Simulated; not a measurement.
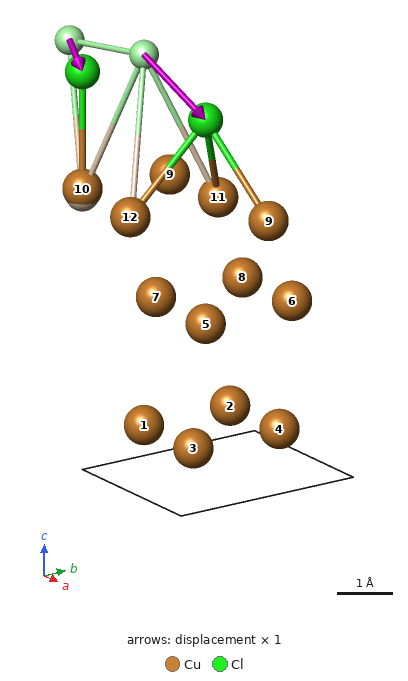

This is a constrained relaxation of a slab of composition Cu$_{6}$Cl (cut from the Fm-3m phase). The starting structure is drawn faded, the final one solid; purple arrows show the displacements, at their true length.

A ball-and-stick model of the cell of the calculation, outlined in the plane, without the vacuum, seen slightly off an axis.

Case: 1 Cl2 a cell, flat, over a hollow Cu-Cu-Cu site. The slab is the (1 1 1) face of Cu with Cl2 on it. 4 atoms are held fixed.

Method: DFT PBE+D3(BJ), scalar-relativistic, plane waves, PAW. Settings: plane-wave cutoff 420 eV; k-point mesh 4 × 4 × 1; occupations gaussian; smearing width 0.1 eV; no spin polarisation; dipole correction; atoms relaxed in a fixed cell; force threshold 0.04 eV/Å; at most 100 steps.

Which element moves most?

Chlorine: up to 1.80 Å, against 0.10 Å for copper.

Describe the change and its energy.

Over 18 accepted moves (20 points after the start) the energy falls by 2.140 eV per cell of the calculation. The largest force component left free by the constraints goes from 2.3 to 0.0013 eV/Å. 2 steps only repeated the SCF at the same geometry. The forces were under the threshold at step 16 (counted from 0), but the run went on from there. The atom that moves furthest is a Cl atom (1.80 Å at 54° to the normal (−c side)). Largest moves by element: Cl 1.80 Å, Cu 0.10 Å. The cell stays as it was. Some distances before and after: Cl–Cu 4.024 → 2.267 Å, Cl–Cl 1.998 → 2.964 Å, Cl–Cu 3.138 → 2.267 Å, Cl–Cu 2.842 → 2.190 Å. New near contacts form: Cl–Cu (4.02 → 2.27 Å). Near contacts open: Cl–Cl (2.00 → 2.96 Å).

Limits of the set-up: the periodic images lie only 5.0 Å apart, so the values are limited by the cell's size.

The PBE+D3(BJ) relaxation behind this (14 atoms in its input) needed 18 min on 4 threads of Arm Neoverse N1, with a peak memory of 2 GiB. The command was `dft run input.yaml --threads 4 --pin off --max-ram 10240MiB --backend cpu --events-out ev --progress --plain --runs-dir out`. The host was shared with other jobs. The program was a development build.
